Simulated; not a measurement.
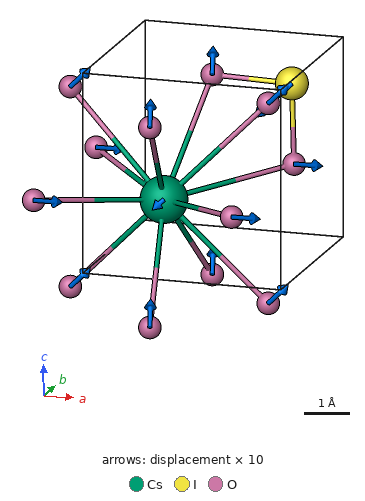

This is a relaxation of a crystal of CsIO₃ (set up in R3m) (coarse preliminary run). The starting structure is drawn; blue arrows show the displacements (the part carried along by the change of the cell is left out), magnified 10 times.

Style: ball-and-stick. Shown: the cell of the calculation, slightly off an axis.

Theory: DFT PBEsol, scalar-relativistic, plane waves, PAW.

Input
```yaml
crystal:
  lattice:
    - [3.3025512136, 1.9067288322, 2.69567]
    - [-3.3025512136, 1.9067288322, 2.69567]
    - [0.0, -3.8134576644, 2.69567]
  atoms:
    - { symbol: Cs, position: [0.3119, 0.3119, 0.3119] }
    - { symbol: I, position: [0.8033, 0.8033, 0.8033] }
    - { symbol: O, position: [0.8117, 0.3986, 0.8117] }
    - { symbol: O, position: [0.8117, 0.8117, 0.3986] }
    - { symbol: O, position: [0.3986, 0.8117, 0.8117] }
basis:
  ecutwfc: 420
kpoints:
  mp_grid: { grid: [6, 6, 6] }
hamiltonian:
  xc: pbesol
scf:
  occupations: { method: gaussian, width: 0.1 }
output:
  forces: true
  stress: true
  eigenvalues: true
relax:
  adjacent_minimum: "off"
  f_tol: 0.05
  max_steps: 80
  cell: { stress_tol: 0.5 }
```

> What did the optimiser do to the structure, and how much energy did it gain?

Over 3 accepted moves (4 points after the start) the energy falls by 77.0 meV per atom. The largest force component goes from 4.1 to 0.037 eV/Å. The pressure goes from −5.73 to 0.02 GPa. The SCF was repeated once at an unchanged geometry on a basis and grid sized afresh for the cell, which shifted the energy by 1.4 meV per atom at most. I2 moves most relative to the cell: 0.12 Å along [−1 −1 −1]. Largest moves by element: I 0.12 Å, O 0.08 Å, Cs 0.04 Å. Cell: a = b = c 4.670 → 4.615 Å (−1.2 %), α 90.0° → 90.2°, β 90.0° → 90.2°, γ 90.0° → 90.2°. Volume −3.5 %. Some distances before and after: Cs1–O3 3.328 → 3.181 Å, I2–O3 1.891 → 1.828 Å, Cs1–O3 (another image) 3.325 → 3.386 Å, Cs1–O3 (another image) 3.327 → 3.296 Å. Bond angles that change, for instance: O3–I2–O4 92.4° → 99.8°, Cs1–O3–I2 98.7° → 104.8°, Cs1–O3–I2 95.3° → 89.5°. The space group stays R3m (No. 160).

Timing: the PBEsol cell relaxation behind this (5 atoms in its input) took 24 s (wall time) on 2 threads (processor not recorded). The program was a development build.
